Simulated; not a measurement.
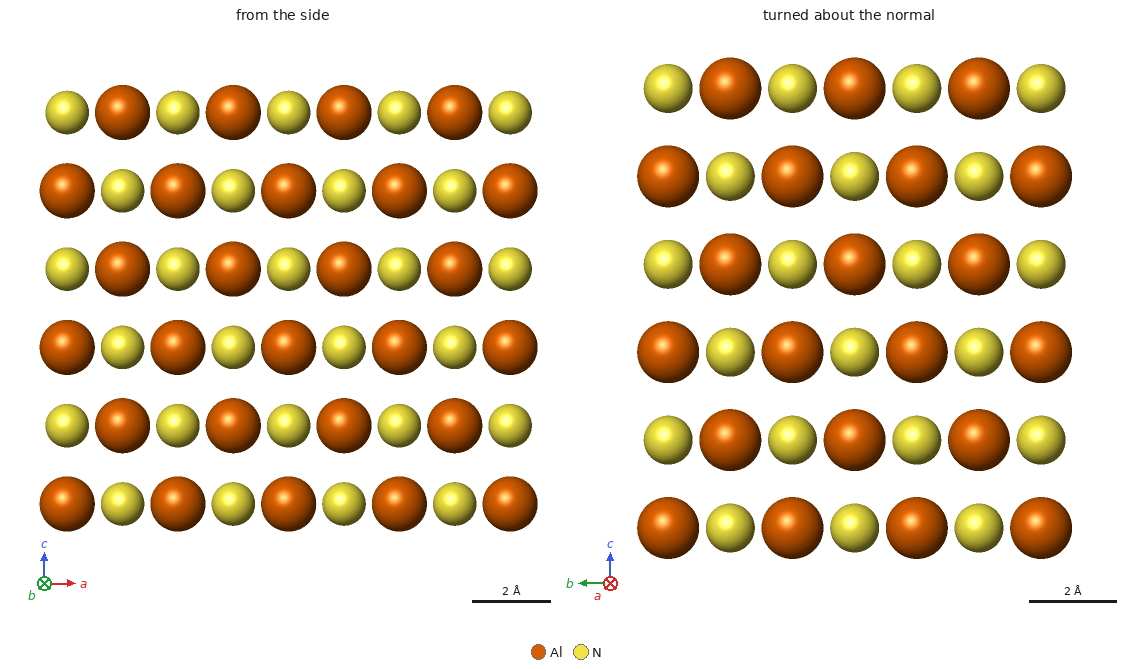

A spheres-only picture of a periodic slab, seen from the side and turned about the normal. The surface normal points up in side views; the vacuum is left out. 4×3 cells are drawn in the plane, with atoms at the edges repeated.

The cell holds 6 Al, 6 N.

Question: What do the upper and lower surfaces expose?

Answer: The top face ends in Al and N, the bottom face in Al and N. The two faces are alike.

Question: What is its extent along the surface normal?

Answer: About 10 Å from the lowest to the highest atom.

Question: What is the order of the atomic planes, starting from the top?

Answer: Six planes: AlN / AlN / AlN / AlN / AlN / AlN.

The cell started as a structure listed in the Materials Project. The crystal was then opened or pressed together across a cut. It was the input of a calculation with the program.

At this level of theory the run's own cell isn't at rest (stretched, at -4 GPa and forces up to 0.9 eV/Å), so its distances can differ from those at equilibrium, the more so the softer the solid.

Cost: the PBEsol single point behind this (12 atoms in its input) took 6.2 s of wall time on 2 threads of Arm Neoverse V2, with a peak memory of 0.43 GiB. The host was shared with other jobs. The program was a development build.
